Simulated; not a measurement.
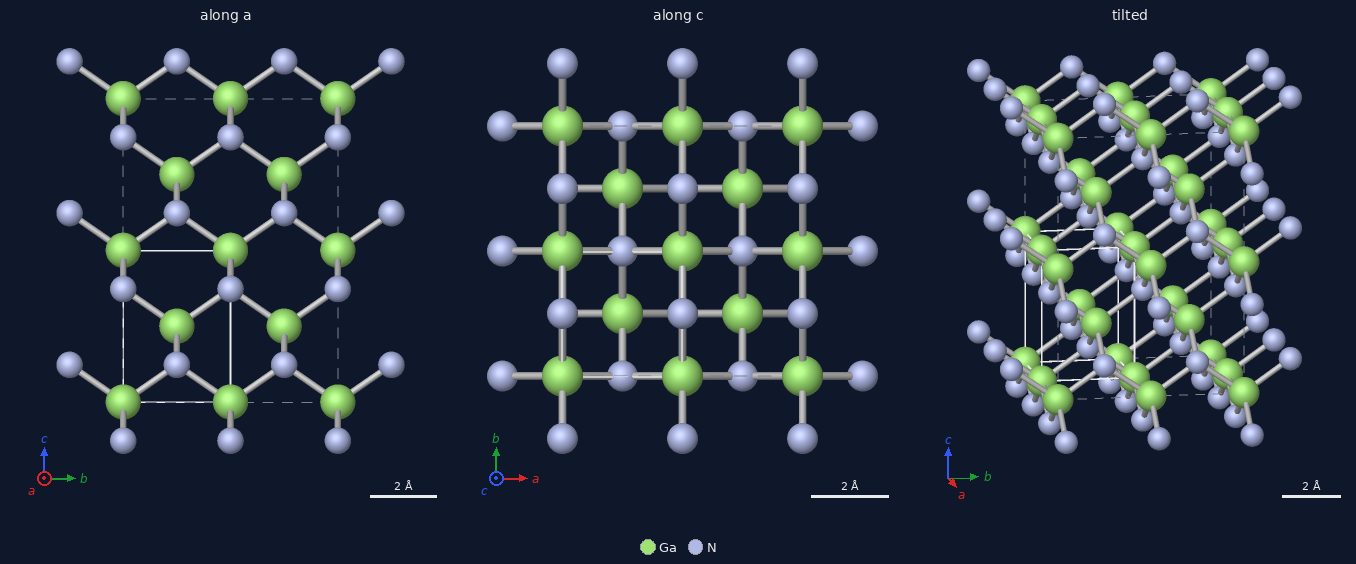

Ball-and-stick model, viewed along the a axis, along the c axis and slightly off an axis. The solid frame is a single conventional unit cell within a 2×2×2 block. Some atoms of the next cells are drawn as well. Cell: a = 3.138 Å, b = 3.267 Å, c = 4.620 Å, α = 90.00°, β = 90.00°, γ = 90.00°.

Characterise what is shown.

The structure is one of GaN. The space group is Imm2 (No. 44); the lattice is body-centred orthorhombic. It has 4 atoms to the cell (2 Ga, 2 N). Around each Ga lie four N in a tetrahedral arrangement at about 2.0 Å. Each N has four Ga in a tetrahedral arrangement at about 2.0 Å. The bonds build a three-dimensional framework.

Origin of the cell: a structure based on an entry of the Materials Project. It was relaxed with DFT PBEsol, scalar-relativistic, plane waves, PAW under a constraint or pressure on the cell, so some stress remains.

At this level of theory the cell isn't at rest (stretched, at -7 GPa), so its distances can differ from those at equilibrium, the more so the softer the solid.

The PBEsol cell relaxation behind this (6 atoms in its input) took 5.2 min of wall time on 8 threads of Intel Xeon at 2.5 GHz (Skylake/Cascade Lake), with a peak memory of 1.2 GiB. The host was shared, so the time is rough. The program was a development build.
